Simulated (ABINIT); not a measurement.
## Positron calculation, with input and output: AlCu3 (part 1 of 2)

- system: AlCu3 (4 atoms in the cell)
- method: Kohn-Sham DFT of a periodic cell, LDA-Teter, JTH PAW LDA v2.0, no spin polarisation (ABINIT 10.8.3)

The structure derives from a Materials Project entry.

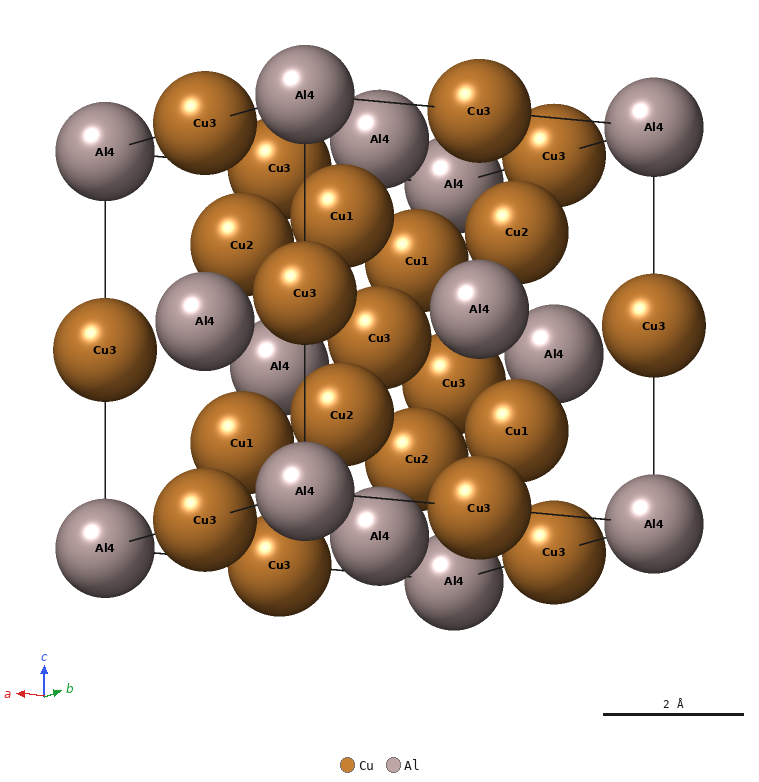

The structure as given in the input (spheres-only view of the cell 4 times as large as that of the calculation, set on its symmetry axes, seen at an oblique angle; atoms are numbered from 1 in the order of the input). An atom can appear more than once, as a periodic image.

**Key numbers**

| quantity | value |
| --- | --- |
| outcome | converged |
| space group (tolerance 0.01 Å) | Fm-3m (225) |
| electrons treated | 60 |
| free energy | −16231.2628 eV |
| positron lifetime (one of the program's estimates) | 105.3 ps |
| Fermi energy | 8.550 eV |
| gap on the k-point mesh | none (metallic) |
| pressure | −7.17 GPa |
| largest force (length of the vector) | under 0.001 eV/Å |
| hardware | 1 thread of AMD EPYC (Zen 3), 16 GiB of memory available, shared host |
| wall time | 50 s |
| peak memory | 0.12 GiB |

Points of doubt noted for this run: cutoff too low for stress; PAW basis incomplete for positron. The cell is under a tension of 7.2 GPa at this level, so it is not at its volume of zero pressure.

**The input**
```
ndtset 2

pp_dirpath "./"
pseudos "Cu.LDA_PW-JTH.xml, Al.LDA_PW-JTH.xml"

acell 7.7181409618 7.7181409618 7.7181409618
rprim
     0.0000000000     0.7071067812     0.7071067812
     0.7071067812     0.0000000000     0.7071067812
     0.7071067812     0.7071067812     0.0000000000
ntypat 2
znucl 29 13
natom 4
typat 1 1 1 2
xred
            3/4            3/4            3/4
            1/4            1/4            1/4
            1/2            1/2            1/2
            0.0            0.0            0.0

ecut 22.0
pawecutdg 44.0

ixc 1

nstep 80

iomode 3
prteig 0
prtebands 0
prtwf 0

kptopt1 1
ngkpt1 6 6 6
nshiftk1 1
shiftk1 0.0 0.0 0.0
nband1 36
occopt1 6
tsmear1 0.00734986
tolvrs1 1.0e-10
prtden1 1

positron2 1
ixcpositron2 1
getden2 1
kptopt2 0
nkpt2 1
kpt2 0.0 0.0 0.0
nband2 1
occopt2 2
occ2 1.0
posocc2 1.0
toldfe2 1.0e-7
nline2 10
nnsclo2 2
optforces2 0
optstress2 0
prtden2 0
```

Launched with:
```bash
abinit run.abi > log 2>&1
```

**What the program printed**
```
.Version 10.8.3 of ABINIT
 DATASET    1 : space group Fm -3 m (#225); Bravais cF (face-center cubic)
================================================================================
 Values of the parameters that define the memory need for DATASET  1.
     intxc =       0    ionmov =       0      iscf =      17    lmnmax =      18
     lnmax =       6     mgfft =      36  mpssoang =       3    mqgrid =    3001
     natom =       4  nloc_mem =       2    nspden =       1   nspinor =       1
    nsppol =       1      nsym =      48    n1xccc =       1    ntypat =       2
    occopt =       6   xclevel =       1
       mpw =        1624          nfft =       46656          nkpt =          16
 PAW method is used; the additional fine FFT grid is defined by:
   mgfftf=        48    nfftf =    110592
================================================================================
================================================================================

 DATASET    2 : space group Fm -3 m (#225); Bravais cF (face-center cubic)
================================================================================
 Values of the parameters that define the memory need for DATASET  2.
     intxc =       0    ionmov =       0      iscf =      17    lmnmax =      18
     lnmax =       6     mgfft =      36  mpssoang =       3    mqgrid =    3001
     natom =       4  nloc_mem =       2    nspden =       1   nspinor =       1
    nsppol =       1      nsym =      48    n1xccc =       1    ntypat =       2
    occopt =       2   xclevel =       1
       mpw =         820          nfft =       46656          nkpt =           1
 PAW method is used; the additional fine FFT grid is defined by:
   mgfftf=        48    nfftf =    110592
================================================================================
================================================================================

--------------------------------------------------------------------------------
------------- Echo of variables that govern the present computation ------------
--------------------------------------------------------------------------------
 -outvars: echo values of preprocessed input variables --------
            acell      7.7181409618E+00  7.7181409618E+00  7.7181409618E+00 Bohr
              amu      6.35460000E+01  2.69815390E+01
             ecut      2.20000000E+01 Hartree
           getden1          0
           getden2          1
           jdtset        1    2
           kptopt1          1
           kptopt2          0
         kptrlatt        6    0    0      0    6    0      0    0    6
          kptrlen1     4.63088458E+01
          kptrlen2     3.00000000E+01
            natom           4
            nband1         36
            nband2          1
           ndtset           2
            ngfft          36      36      36
          ngfftdg          48      48      48
             nkpt1         16
             nkpt2          1
            nline1          4
            nline2         10
           nnsclo1          0
           nnsclo2          2
            nstep          80
             nsym          48
           ntypat           2
           occopt1          6
           occopt2          2
        optforces1          2
        optforces2          0
        optstress1          1
        optstress2          0
        pawecutdg      4.40000000E+01 Hartree
         positron1          0
         positron2          1
           prtden1          1
           prtden2          0
        prtebands           0
           prteig           0
            prtwf           0
            rprim      0.0000000000E+00  7.0710678120E-01  7.0710678120E-01
                       7.0710678120E-01  0.0000000000E+00  7.0710678120E-01
                       7.0710678120E-01  7.0710678120E-01  0.0000000000E+00
           shiftk1     0.00000000E+00  0.00000000E+00  0.00000000E+00
           shiftk2     5.00000000E-01  5.00000000E-01  5.00000000E-01
          spgroup         225
           toldfe1     0.00000000E+00 Hartree
           toldfe2     1.00000000E-07 Hartree
           tolvrs1     1.00000000E-10
           tolvrs2     0.00000000E+00
           tsmear1     7.34986000E-03 Hartree
           tsmear2     1.00000000E-02 Hartree
            typat      1  1  1  2
           useylm           1
           xangst      4.3320164792E+00  4.3320164792E+00  4.3320164792E+00
                       1.4440054931E+00  1.4440054931E+00  1.4440054931E+00
                       2.8880109861E+00  2.8880109861E+00  2.8880109861E+00
                       0.0000000000E+00  0.0000000000E+00  0.0000000000E+00
            xcart      8.1863247185E+00  8.1863247185E+00  8.1863247185E+00
                       2.7287749062E+00  2.7287749062E+00  2.7287749062E+00
                       5.4575498123E+00  5.4575498123E+00  5.4575498123E+00
                       0.0000000000E+00  0.0000000000E+00  0.0000000000E+00
             xred      7.5000000000E-01  7.5000000000E-01  7.5000000000E-01
                       2.5000000000E-01  2.5000000000E-01  2.5000000000E-01
                       5.0000000000E-01  5.0000000000E-01  5.0000000000E-01
                       0.0000000000E+00  0.0000000000E+00  0.0000000000E+00
            znucl       29.00000   13.00000

================================================================================

 chkinp: Checking input parameters for consistency, jdtset=   1.

 chkinp: Checking input parameters for consistency, jdtset=   2.

================================================================================
== DATASET  1 ==================================================================

--- !DatasetInfo
iteration_state: {dtset: 1, }
dimensions: {natom: 4, nkpt: 16, mband: 36, nsppol: 1, nspinor: 1, nspden: 1, mpw: 1624, }
cutoff_energies: {ecut:  22.0, pawecutdg:  44.0, }
electrons: {nelect:   6.00000000E+01, charge:   0.00000000E+00, occopt:   6.00000000E+00, tsmear:   7.34986000E-03, }
meta: {optdriver: 0, ionmov: 0, optcell: 0, iscf: 17, paral_kgb: 0, }
...

 Exchange-correlation functional for the present dataset will be:
  LDA: new Teter (4/93) with spin-polarized option - ixc=1
  S. Goedecker, M. Teter, J. Huetter, PRB 54, 1703 (1996)

 Real(R)+Recip(G) space primitive vectors, cartesian coordinates (Bohr,Bohr^-1):
 R(1)=  0.0000000  5.4575498  5.4575498  G(1)= -0.0916162  0.0916162  0.0916162
 R(2)=  5.4575498  0.0000000  5.4575498  G(2)=  0.0916162 -0.0916162  0.0916162
 R(3)=  5.4575498  5.4575498  0.0000000  G(3)=  0.0916162  0.0916162 -0.0916162
 Unit cell volume ucvol=  3.2510460E+02 bohr^3
 Angles (23,13,12)=  6.00000000E+01  6.00000000E+01  6.00000000E+01 degrees

 Coarse grid specifications (used for wave-functions):

 getcut: wavevector=  0.0000  0.0000  0.0000  ngfft=  36  36  36
         ecut(hartree)=     22.000   => boxcut(ratio)=   2.20909

 getcut : COMMENT -
  Note that boxcut > 2.2 ; recall that boxcut=Gcut(box)/Gcut(sphere) = 2
  is sufficient for exact treatment of convolution.
  Such a large boxcut is a waste : you could raise ecut
  e.g. ecut=   26.840422 Hartrees makes boxcut=2

 Fine grid specifications (used for densities):

 getcut: wavevector=  0.0000  0.0000  0.0000  ngfft=  48  48  48
         ecut(hartree)=     44.000   => boxcut(ratio)=   2.08275

--- Pseudopotential description ------------------------------------------------
- pspini: atom type   1  psp file is ./Cu.LDA_PW-JTH.xml
 Pseudopotential format is: paw10
 basis_size (lnmax)=  6 (lmn_size= 18), orbitals=   0   0   1   1   2   2
 Spheres core radius: rc_sph= 2.00090475
 Shapefunction is SIN type: shapef(r)=[sin(pi*r/rshp)/(pi*r/rshp)]**2
 Radius for shape functions =  1.80603571
 Compensation charge density is not taken into account in XC energy/potential

- pspini: atom type   2  psp file is ./Al.LDA_PW-JTH.xml
 Pseudopotential format is: paw10
 basis_size (lnmax)=  4 (lmn_size=  8), orbitals=   0   0   1   1
 Spheres core radius: rc_sph= 1.90363307
 Shapefunction is SIN type: shapef(r)=[sin(pi*r/rshp)/(pi*r/rshp)]**2
 Radius for shape functions =  1.60786206
 Compensation charge density is not taken into account in XC energy/potential

   6.26480922E+03                                ecore*ucvol(ha*bohr**3)
--------------------------------------------------------------------------------

================================================================================

--- !BeginCycle
iteration_state: {dtset: 1, }
solver: {iscf: 17, nstep: 80, nline: 4, wfoptalg: 10, }
tolerances: {tolvrs: 1.00E-10, }
...

     iter   Etot(hartree)      deltaE(h)  residm     nres2
 ETOT  1  -592.20458310816    -5.922E+02 2.836E+01 6.737E+01
 ETOT  2  -596.66711664622    -4.463E+00 6.149E-02 7.373E+01
 ETOT  3  -596.49632224857     1.708E-01 1.094E-01 6.922E+00
 ETOT  4  -596.48890873297     7.414E-03 4.277E-02 1.408E+00
 ETOT  5  -596.48811633167     7.924E-04 2.036E-02 1.511E-01
 ETOT  6  -596.48795272770     1.636E-04 3.988E-03 2.707E-02
 ETOT  7  -596.48790803809     4.469E-05 1.046E-03 3.460E-03
 ETOT  8  -596.48790792901     1.091E-07 2.515E-04 9.623E-04
 ETOT  9  -596.48790683541     1.094E-06 1.893E-04 2.751E-04
 ETOT 10  -596.48790660767     2.277E-07 1.106E-04 7.622E-06
 ETOT 11  -596.48790667117    -6.350E-08 4.571E-05 1.735E-07
 ETOT 12  -596.48790667195    -7.809E-10 9.357E-05 8.745E-08
 ETOT 13  -596.48790667187     7.867E-11 4.039E-05 3.809E-08
 ETOT 14  -596.48790667183     4.059E-11 8.003E-05 2.306E-09
 ETOT 15  -596.48790667182     8.299E-12 3.451E-05 2.329E-10
 ETOT 16  -596.48790667182     1.137E-13 6.692E-05 2.236E-11

 At SCF step   16       nres2   =  2.24E-11 < tolvrs=  1.00E-10 =>converged.

 Cartesian components of stress tensor (hartree/bohr^3)
  sigma(1 1)=  2.43601110E-04  sigma(3 2)=  0.00000000E+00
  sigma(2 2)=  2.43601110E-04  sigma(3 1)=  0.00000000E+00
  sigma(3 3)=  2.43601110E-04  sigma(2 1)=  0.00000000E+00

--- !ResultsGS
iteration_state: {dtset: 1, }
comment   : Summary of ground state results
lattice_vectors:
- [  0.0000000,   5.4575498,   5.4575498, ]
- [  5.4575498,   0.0000000,   5.4575498, ]
- [  5.4575498,   5.4575498,   0.0000000, ]
lattice_lengths: [   7.71814,    7.71814,    7.71814, ]
lattice_angles: [ 60.000,  60.000,  60.000, ] # degrees, (23, 13, 12)
lattice_volume:   3.2510460E+02
convergence: {deltae:  1.137E-13, res2:  2.236E-11, residm:  6.692E-05, diffor: null, }
etotal    :  -5.96487907E+02
entropy   :   0.00000000E+00
fermie    :   3.14189618E-01
cartesian_stress_tensor: # hartree/bohr^3
- [  2.43601110E-04,   0.00000000E+00,   0.00000000E+00, ]
- [  0.00000000E+00,   2.43601110E-04,   0.00000000E+00, ]
- [  0.00000000E+00,   0.00000000E+00,   2.43601110E-04, ]
pressure_GPa:  -7.1670E+00
xred      :
- [  7.5000E-01,   7.5000E-01,   7.5000E-01, Cu]
- [  2.5000E-01,   2.5000E-01,   2.5000E-01, Cu]
- [  5.0000E-01,   5.0000E-01,   5.0000E-01, Cu]
- [  0.0000E+00,   0.0000E+00,   0.0000E+00, Al]
cartesian_forces: # hartree/bohr
- [ -6.74542793E-31,   4.33634652E-31,  -4.81816280E-32, ]
- [  4.81816280E-31,  -9.15450933E-31,   1.30090396E-30, ]
- [  9.63632561E-32,   2.40908140E-31,  -6.26361165E-31, ]
- [  9.63632561E-32,   2.40908140E-31,  -6.26361165E-31, ]
force_length_stats: {min:   6.77975602E-31, max:   1.66209159E-30, mean:   9.55347768E-31, }
...

 Integrated electronic density in atomic spheres:
 ------------------------------------------------
 Atom  Sphere_radius  Integrated_density
    1        2.00090         17.40988032
    2        2.00090         17.40988032
    3        2.00090         17.38688009
    4        1.90363          0.78951506

================================================================================

 ----iterations are completed or convergence reached----

 Mean square residual over all n,k,spin=   11.951E-08; max=  66.922E-06
 reduced coordinates (array xred) for    4 atoms
       0.750000000000      0.750000000000      0.750000000000
       0.250000000000      0.250000000000      0.250000000000
       0.500000000000      0.500000000000      0.500000000000
       0.000000000000      0.000000000000      0.000000000000
 rms dE/dt=  4.3154E-30; max dE/dt=  4.2073E-30; dE/dt below (all hartree)
    1      -0.000000000000      0.000000000000      0.000000000000
    2      -0.000000000000     -0.000000000000      0.000000000000
    3       0.000000000000      0.000000000000      0.000000000000
    4       0.000000000000      0.000000000000      0.000000000000
```
